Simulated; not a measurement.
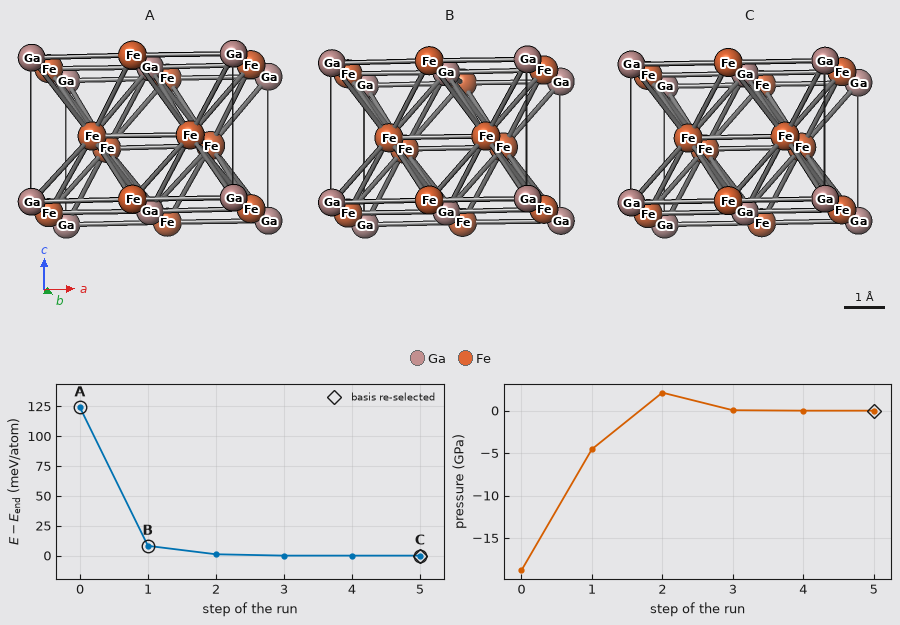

Frames of a relaxation of a crystal of GaFe₃ (set up in P1), marked on the history of the run. The picture is a ball-and-stick view of the conventional cell (2 times the calculation's cell), seen from a free direction. Lengths and directions refer to the drawn axes.

Case: atoms shaken by about 0.1 Å, then relaxed with the cell, LAPW in place of PAW files.

Level of theory: DFT, LDA, all-electron LAPW, scalar-relativistic.

The input:
```yaml
crystal:
  lattice:
    - [3.701, 0.0, 0.0]
    - [0.0, 3.701, 0.0]
    - [0.0, 0.0, 3.701]
  atoms:
    - { symbol: Ga, position: [0.0110973, -0.001131, 0.0056277] }
    - { symbol: Fe, position: [-0.00570687, 0.52168797, 0.49789553], spin: 3.0 }
    - { symbol: Fe, position: [0.51513294, -0.017707, 0.48758092], spin: 3.0 }
    - { symbol: Fe, position: [0.50542741, 0.50181442, 0.00998809], spin: 3.0 }
magnetization:
  spin_polarized: true
kpoints:
  mp_grid: { grid: [6, 6, 6] }
scf:
  occupations: { method: fermi_dirac, width: 0.05 }
hamiltonian:
  xc: lda
  pseudopotentials: { kind: all_electron, lapw: { basis_error: 0.001 } }
output:
  forces: true
  stress: true
relax:
  f_tol: 0.01
  max_steps: 80
  cell: {}
```

Run as
```bash
dft run input.yaml --threads 1 --pin off --max-ram 6144MiB --backend cpu --events-out ev --progress --plain --runs-dir out
```

### What happens along the run?

After 4 accepted moves (5 points after the start) the energy has fallen by 124 meV per atom. Largest force component: 0.74 eV/Å at the start, under 0.0001 eV/Å at the end. Pressure: −18.81 GPa at the start and 0.00 GPa at the end. The SCF was repeated once at an unchanged geometry on a basis and grid sized afresh for the cell, which shifted the energy by less than 0.05 meV per atom at most. The atom that moves furthest relative to the cell is Fe3 (0.086 Å along [1 3 3]). Largest moves by element: Fe 0.086 Å, Ga 0.026 Å. Cell: a = b 5.234 → 5.018 Å (−4.1 %), c 3.701 → 3.549 Å (−4.1 %). Volume −11.9 %. Among the contacts that change: Fe2–Fe3 2.775 → 2.509 Å, Fe3–Fe4 2.727 → 2.509 Å, Ga1–Fe2 2.698 → 2.509 Å, Fe2–Fe4 2.679 → 2.510 Å. The space group (tolerance 0.01 Å) goes from P1 (No. 1) to Pm-3m (No. 221). From step 0 to 1: Fe2 moves most (0.05 Å), volume −9.7 %, energy −116 meV per atom. From step 1 to 5: Fe3 moves most (0.04 Å), volume −2.4 %, energy −8.2 meV per atom.

```
step  E − E(0), meV/atom  largest force component, eV/Å  pressure, GPa  volume, Å³/atom                      note
   0                0.00                         0.7373         -18.81           12.674                          
   1             -115.91                         0.3475          -4.54           11.442                          
   2             -122.95                         0.1319           2.12           11.055                          
   3             -124.09                         0.0008           0.05           11.168                          
   4             -124.09                         0.0000           0.00           11.171                          
   5             -124.09                         0.0000           0.00           11.171  same geometry, new basis
```

The run behind this (4 atoms in its input) took 32 min of wall time on one thread of Intel Xeon Platinum 8259CL (Skylake/Cascade Lake). The host was shared, so the time is rough. The program was a development build.
